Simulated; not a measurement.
Single-point calculation, with input and output: Co

The run: single-point calculation of Co (2 atoms in the cell). Method and program: DFT, PBE, plane waves, PAW, spin-polarised (unnamed code).

The structure derives from a Materials Project entry.

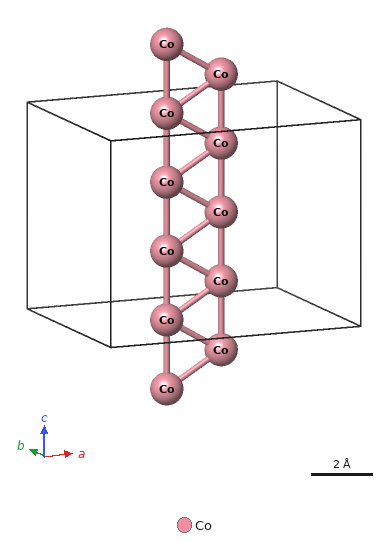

The input geometry (ball-and-stick view of the 3 repeat of the cell, with the vacuum cut short, seen slightly off an axis; bonded neighbours outside the cell are drawn too). Near neighbours in the crystal (not all of them lie inside the picture): Co has 4 Co at 2.27 to 2.31 Å.

### Input
```yaml
crystal:
  lattice:
    - [11.0, 0.0, 0.0]
    - [0.0, 9.3, 0.0]
    - [0.0, 0.0, 2.3129103147]
  atoms:
    - { symbol: Co, position: [0.4113908421, 0.5, 0.0], spin: 1.99 }
    - { symbol: Co, position: [0.5886091579, 0.5, 0.5], spin: 1.99 }
basis:
  ecutwfc: "400 eV"
kpoints:
  mp_grid: { grid: [1, 1, 28] }
hamiltonian:
  xc: pbe
  pseudopotentials: { kind: paw, source: jth }
scf:
  occupations: { method: gaussian, width: 0.05 }
output:
  forces: true
  eigenvalues: true
  stress: true
magnetization:
  spin_polarized: true
```

Machine: 2 threads of Arm Neoverse V1, 24 GiB of memory available, shared host.

Run as:
```bash
dft run input.yaml --threads 2 --pin off --max-ram 5120MiB --backend cpu --events-out ev --progress --plain --runs-dir out
```

### Output
```
Warning: basis.ecutwfc = 400 eV is below the records' recommended 1320 eV, and the density's cutoff is lower with it unless basis.ecutrho_ratio is high enough to keep the records' density cutoff: compare with a run at a higher cutoff
Warning: [file] the checks of this Co dataset prove no rule for summing its radial tables, as where they were carried onto another mesh than they were made on, and Gregory's rule is taken, under which a leading mesh point left out moves its sums only by what lay on the interval it spanned. That does not make them correct, and they differ from Quantum ESPRESSO's on this file; a re-export a fraction of a mesh step off can move them. hamiltonian.pseudopotentials.radial_quadrature: simpson_from_first_knot sums it by `pw.x`'s rule; on a PAW file no value gives `pw.x`'s numbers. What more to know: hamiltonian.pseudopotentials.radial_quadrature, in the input reference
Engine: dft, aarch64-unknown-linux-gnu
Pseudopotentials: kind: paw
Pseudopotential: Co, paw, valence charge 17, recommended cutoff 1320 eV (normal), Co.paw
Functional definition: PBE
  parameter kappa = 0.804
  parameter beta = 0.06672455060314922
  exchange = pbe_x(kappa = kappa, mu = beta*pi^2/3)
  correlation = pbe_c(beta = beta)
Crystal: 2 atoms, lattice volume = 236.611 Å³
Basis set: ecut = 400 eV, 4291 PW (Γ), exchange–correlation on 144×128×32 points (8 copies of the dense FFT grid, shifted against one another)
Bands: 23, of which v1, the nominal top of the filled ones, is band 17 counted from 1 (16 counted from 0)
Symmetry: 8 space group operations
Space group: Pmma (ITA 51), of the structure as read, at distance tolerance 6.2e-5 Å
Magnetic group: BNS 51.289 (UNI 387), of the structure as read, at distance tolerance 6.2e-5 Å
k-points: 15 of 28
Non-local potential: Co, projectors of the file, l = 0: 2, l = 1: 2, l = 2: 2
PAW form: soft (Blöchl's): semilocal exchange-correlation on the pseudo side does not see the compensation charge
PAW one-centre angular grid: Co, 590 points (default); XC on 64 Gauss nodes
Initial density: superposition of atomic densities (neutral atoms: chi_scale 0, normalization atom)
Starting moments: Σ|m| = 3.98 μB on 2 of 2 sites
Initial wavefunctions: pseudopotential atomic-orbital guess
Functional: x = pbe(κ = 0.804, μ = 0.2195149727645171), c = pbe(β = 0.06672455060314922)
SCF iter   1: F=—  HF=-10246.371270 eV  |F-HF|=—  |Δ(HF+E_count)|=         —  Δρ=2.57e-2 (↑1.25e-2 ↓2.57e-2)  dr2=3.48e0  dr2_m=1.24e-1  M=3.924 μB ∫|m|=3.988 μB  β_m=0.30  ethr=3.10e-3  ⟨swp⟩=14.9  Hψ=5698  notcnv=0
Mixer restart at iter 1: flushing history
preconditioner: auto → LDOS  [metal: Δε(μ)=0.017 eV  Ē_g=5.222 eV  σ=0.050 eV  W_gap=0.19  n_scr=30 (ndim 8)  ℏωp=10.2 eV  f_vac=0.754  D(μ)=5.58/eV (n_scr^D=32)]
spin=Collinear: LDOS preconditioning applied to the charge; magnetization (m = ρ↑ − ρ↓) channel mixes plain (no charge-response kernel on spin).
SCF iter   2: F=—  HF=-10245.941246 eV  |F-HF|=—  |Δ(HF+E_count)|=   4.30e-1  Δρ=1.43e-2 (↑5.07e-3 ↓1.43e-2)  dr2=7.75e-1  dr2_m=1.08e-1  M=4.000 μB ∫|m|=4.071 μB  β_m=0.44  ethr=3.10e-3  ⟨swp⟩=2.5  Hψ=1372  notcnv=0  defer=30
SCF iter   3: F=—  HF=-10245.973180 eV  |F-HF|=—  |Δ(HF+E_count)|=   3.19e-2  Δρ=7.87e-3 (↑4.43e-3 ↓7.87e-3)  dr2=7.56e-2  dr2_m=6.66e-2  M=4.142 μB ∫|m|=4.248 μB  β_m=0.70  ethr=2.28e-3  ⟨swp⟩=2.5  Hψ=1206  notcnv=0  defer=30
SCF iter   4: F=—  HF=-10246.048166 eV  |F-HF|=—  |Δ(HF+E_count)|=   7.50e-2  Δρ=1.63e-3 (↑1.34e-3 ↓1.63e-3)  dr2=1.26e-2  dr2_m=3.06e-3  M=4.143 μB ∫|m|=4.306 μB  β_m=0.72  ethr=2.22e-4  ⟨swp⟩=2.5  Hψ=1275  notcnv=0  defer=31
SCF iter   5: F=—  HF=-10246.052617 eV  |F-HF|=—  |Δ(HF+E_count)|=   4.45e-3  Δρ=4.17e-4 (↑3.32e-4 ↓4.17e-4)  dr2=3.18e-4  dr2_m=1.35e-4  M=4.143 μB ∫|m|=4.332 μB  β_m=0.86  ethr=3.72e-5  ⟨swp⟩=2.1  Hψ=1135  notcnv=0  defer=31
SCF iter   6: F=—  HF=-10246.053383 eV  |F-HF|=—  |Δ(HF+E_count)|=   7.66e-4  Δρ=4.11e-4 (↑1.52e-4 ↓4.11e-4)  dr2=1.45e-4  dr2_m=1.41e-4  M=4.143 μB ∫|m|=4.336 μB  β_m=0.93  ethr=9.34e-7  ⟨swp⟩=2.5  Hψ=1250  notcnv=0  defer=31
SCF iter   7: F=—  HF=-10246.053737 eV  |F-HF|=—  |Δ(HF+E_count)|=   3.55e-4  Δρ=2.88e-4 (↑5.48e-5 ↓2.88e-4)  dr2=9.03e-5  dr2_m=5.12e-5  M=4.143 μB ∫|m|=4.337 μB  β_m=0.96  ethr=4.27e-7  ⟨swp⟩=2.3  Hψ=1168  notcnv=0  defer=31
SCF iter   8: F=—  HF=-10246.054042 eV  |F-HF|=—  |Δ(HF+E_count)|=   3.05e-4  Δρ=2.30e-4 (↑8.32e-5 ↓2.30e-4)  dr2=2.93e-5  dr2_m=3.88e-5  M=4.143 μB ∫|m|=4.333 μB  β_m=0.46  ethr=2.65e-7  ⟨swp⟩=2.1  Hψ=1179  notcnv=0  defer=31
SCF iter   9: F=—  HF=-10246.054403 eV  |F-HF|=—  |Δ(HF+E_count)|=   3.61e-4  Δρ=1.51e-4 (↑4.56e-5 ↓1.51e-4)  dr2=3.63e-5  dr2_m=1.80e-5  M=4.143 μB ∫|m|=4.327 μB  β_m=0.78  ethr=8.61e-8  ⟨swp⟩=3.2  Hψ=1443  notcnv=0  defer=31
SCF iter  10: F=—  HF=-10246.054405 eV  |F-HF|=—  |Δ(HF+E_count)|=   2.37e-6  Δρ=8.79e-5 (↑1.14e-5 ↓8.79e-5)  dr2=9.12e-6  dr2_m=4.24e-6  M=4.143 μB ∫|m|=4.325 μB  β_m=0.89  ethr=8.61e-8  ⟨swp⟩=2.5  Hψ=1268  notcnv=0  defer=31
SCF iter  11: F=—  HF=-10246.054409 eV  |F-HF|=—  |Δ(HF+E_count)|=   3.90e-6  Δρ=7.19e-5 (↑6.56e-6 ↓7.19e-5)  dr2=2.92e-6  dr2_m=2.98e-6  M=4.143 μB ∫|m|=4.327 μB  β_m=0.73  ethr=2.68e-8  ⟨swp⟩=3.1  Hψ=1447  notcnv=0  defer=31
SCF iter  12: F=—  HF=-10246.054430 eV  |F-HF|=—  |Δ(HF+E_count)|=   2.04e-5  Δρ=3.30e-5 (↑1.55e-6 ↓3.30e-5)  dr2=6.85e-7  dr2_m=6.09e-7  M=4.143 μB ∫|m|=4.326 μB  β_m=0.87  ethr=8.59e-9  ⟨swp⟩=2.4  Hψ=1243  notcnv=0  defer=31
SCF iter  13: F=—  HF=-10246.054435 eV  |F-HF|=—  |Δ(HF+E_count)|=   4.81e-6  Δρ=2.23e-6 (↑7.79e-7 ↓2.23e-6)  dr2=9.58e-9  dr2_m=3.17e-9  M=4.143 μB ∫|m|=4.326 μB  β_m=0.78  ethr=2.02e-9  ⟨swp⟩=2.9  Hψ=1388  notcnv=0  defer=31
SCF iter  14: F=-10246.054435 eV  HF=-10246.054435 eV  |F-HF|=1.87e-9  |Δ(HF+E_count)|=  4.42e-10  Δρ=1.08e-6 (↑3.17e-7 ↓1.08e-6)  dr2=2.40e-9  dr2_m=4.34e-10  M=4.143 μB ∫|m|=4.326 μB  ethr=2.82e-11  ⟨swp⟩=6.3  Hψ=3060  notcnv=0
SCF 1 converged in 14 iterations: F = -10246.054435 eV  dr2 = 2.40e-9
  greatest PAW one-centre occupation: 0.999 electrons in one spin orbital (limit 2), on the Co atom at site 1 (counted from 0), in its partial waves of l = 0
```

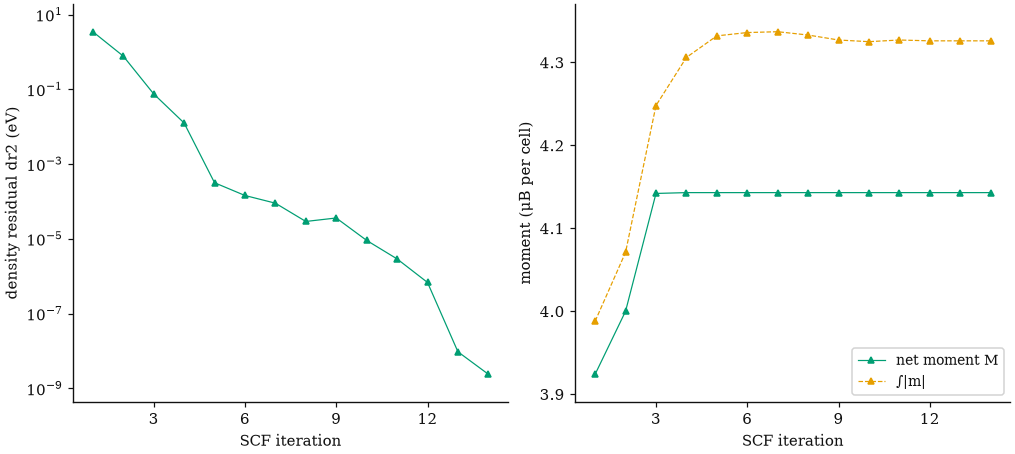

Convergence of the self-consistent field: density residual dr2 and magnetic moment against the SCF iteration. The residual falls almost steadily, with no more than small rises. The net moment goes from 3.9 to 4.1 μB per cell.

```
SCF converged after 14 iterations
Magnetization: 4.1429 μB (19.0714 up, 14.9286 down)
Absolute magnetization: 4.3258 μB (∫|ρ↑−ρ↓|, with the PAW one-centre terms)
Spin contamination: 0.0483 ħ² per cell (⟨S²⟩ above its minimum at these occupations)
Per-site moments (μB) at R_I (Å): [(1.9439288185983354, 0.9349796956108662), (1.9439288185983359, 0.9349796956108662)]
Free energy (F): -10246.054435 eV
Harris-Foulkes:  -10246.054435 eV  (|F-HF|=1.87e-9)
Internal energy: -10246.048445 eV  (E = F + TS)
E sigma→0 (E₀):  -10246.051440 eV
Entropy (-TS):   -0.005989 eV (-2.995 meV/atom)
Fermi energy:    -2.039009 eV
--- Per-component energies (eV) ---
  E_band       = -1185.679917
  E_kinetic    = 632.996718
  E_local      = -19590.610552  (includes V_loc(G=0)·N_el)
  E_nonlocal   = 1755.711645
  E_hartree    = 8157.574990
  E_xc         = -164.822679
  E_vxc        = -214.198300  (∫ρ·V_xc dr)
  E_paw        = -2636.806779  (= ΣΔE_a)
  E_vpaw       = -84.696694  (= ΣTr[D̂ρ^β])
  E_aug_tail   = -0.028196  (compensation charges beyond the density's cutoff)
  E_ewald      = 1599.936407
  E_smearing   = -0.005989  (= −TS)
  E_closure    = 0.000000  (closes the sum)
  Σ components = -10246.054435   (vs F -10246.054435, Δ=0.00e0)
--- Forces (eV/Å), atoms counted from 1 ---
  atom   1  Co    -0.01146748     0.00000000     0.00000000
  atom   2  Co     0.01146748     0.00000000     0.00000000
  max |Σ_I F_I| component: 0.00e0 eV/Å
--- Stress (GPa, compression-positive) ---
        0.028571       0.000000       0.000000
        0.000000      -0.020853       0.000000
        0.000000       0.000000       0.028409
  P = ⅓ Tr σ = 0.0120 GPa (0.120 kbar)
--- Band table (eV; the first three rows and the last of 30) ---
  k-point 0 ↑: bands = ["-98.1983", "-98.1413", "-61.6122", "-61.5007", "-61.4570", "-61.3103", "-61.1833", "-61.1061", "-7.4924", "-6.6978", "-5.3046", "-4.9396", "-4.8050", "-4.2152", "-4.0939", "-3.8998", "-3.4123", "-3.1441", "-2.9517", "-2.6593", "-1.1070", "-0.2739", "1.7913"]
  k-point 1 ↑: bands = ["-98.1975", "-98.1409", "-61.6111", "-61.5002", "-61.4567", "-61.3119", "-61.1864", "-61.1104", "-7.4495", "-6.6609", "-5.2983", "-4.9300", "-4.7932", "-4.2568", "-4.0954", "-3.9140", "-3.4228", "-3.1939", "-2.8917", "-2.7166", "-1.0355", "-0.1945", "1.8310"]
  k-point 2 ↑: bands = ["-98.1954", "-98.1398", "-61.6079", "-61.4986", "-61.4559", "-61.3168", "-61.1955", "-61.1236", "-7.3227", "-6.5521", "-5.2801", "-4.9015", "-4.7584", "-4.3736", "-4.0875", "-3.9592", "-3.4497", "-3.3254", "-2.8652", "-2.7311", "-0.8370", "0.0230", "1.9492"]
  k-point 14 ↓: bands = ["-95.8198", "-95.8198", "-59.4261", "-59.4261", "-59.1338", "-59.1338", "-59.0806", "-59.0806", "-4.6425", "-4.6425", "-3.8433", "-3.8433", "-1.9230", "-1.9230", "-1.7020", "-1.7020", "-1.4044", "-1.4044", "1.6458", "1.6458", "5.7129", "5.7129", "6.7928"]
```

### Results in brief

```csv
quantity,value
outcome,converged
electrons treated,34
free energy,−10246.0544 eV
Fermi energy,−2.039 eV
gap on the k-point mesh,none (metallic)
net moment of the cell,4.14 μB
integrated absolute moment,4.33 μB
largest force (length of the vector),0.011 eV/Å
wall time,7.6 s (CPU time 15 s)
peak memory,0.47 GiB
```

Settings chosen away from the usual ones: basis.ecutwfc set to 400 eV (from 420); hamiltonian.pseudopotentials set to {"kind": "paw", "source": "jth"}. These settings are looser than, or depart from, a standard set-up, so the numbers are not reference values for this system. Notes on the run: the cutoff is below the recommended one.
